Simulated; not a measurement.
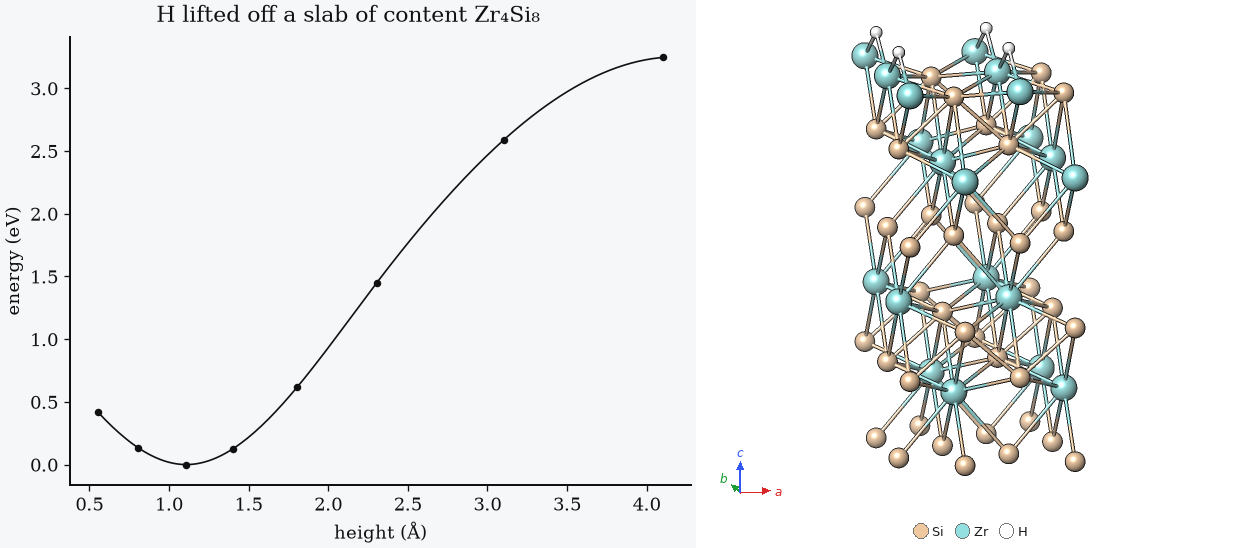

The plot gives the computed energy against height for H lifted off a slab of content Zr₄Si₈. The slab (repeated in the plane, vacuum cut away) is drawn beside the plot.

Starting cell:
```xyz
13
Lattice="3.6568 0.0000 0.0000 0.0000 3.6743 0.0000 0.0000 0.0000 31.4531" Properties=species:S:1:pos:R:3 pbc="T T T"
Si    0.9142    1.8372    8.4999
Si    2.7426    0.0000    8.5068
Zr    2.7426    1.8372   10.6195
Si    0.9142    0.0000   11.3590
Si    2.7426    0.0000   12.9307
Zr    0.9142    1.8372   13.6701
Si    0.9142    0.0000   15.8030
Si    2.7426    1.8372   15.8008
Zr    2.7426    0.0000   17.9003
Si    0.9142    1.8372   18.7262
Si    2.7426    1.8372   20.3844
Zr    0.9142    0.0000   20.8213
H     0.9142    1.8372   21.9253
```

How it was computed, with an electronic-structure code: energy and normal force of an adatom against its height over the highest atom of the given rigid slab, above the lowest point of a coarse grid of places, energies count from that point, plane waves with PAW datasets, Γ-centred k mesh. Level: PBEsol, no spin polarisation.

- wave cutoff: 420 eV
- k mesh: 8×8×1
- occupations: Gaussian
- smearing width: 0.1 eV
- boundary: dipole corrected
- adsorbate: H

At which height is the energy least?

The lowest computed point is at height 1.104 Å (0.000 eV), in a single well.

Note: without spin the lifted atom lies too high; xc potential rough in thin density.

Wall-clock times with 13 atoms in the input: PBEsol single point (7 runs), 25 to 89 s each; PBEsol relaxation, 1.8 min. They ran on 2 threads of Arm Neoverse V2. Launch command: `dft run input.yaml --threads 2 --pin off --max-ram 5120MiB --backend cpu --events-out ev --progress --plain --runs-dir out`. This isn't a like-for-like benchmark. The hosts were shared, and the program was a development build.
